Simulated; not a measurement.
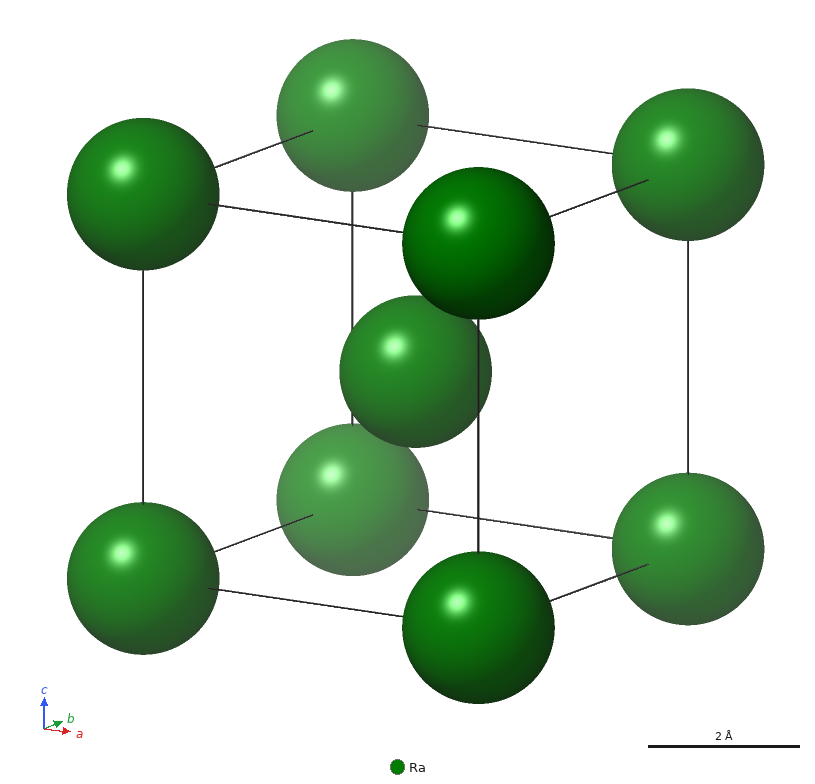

Structure drawing (spheres-only), viewed from a general direction. The parallelepiped is the conventional unit cell.

Determine the atoms per cell.

Answer. 2 (radium), counting shared atoms by their share.

To which lattice type does it belong?

Answer. Body-centred cubic.

Determine the space group.

Answer. Im-3m (No. 229), with Ra on 2a.

Give the prototype.

Answer. Body-centred cubic (W type).

The model was built from a structure as deposited in the Crystallography Open Database. The cell was then strained or its atoms displaced on purpose. A calculation with the program used it as input.

Cost: the run behind this took 35 s on one thread (processor not recorded). The program was a development build.
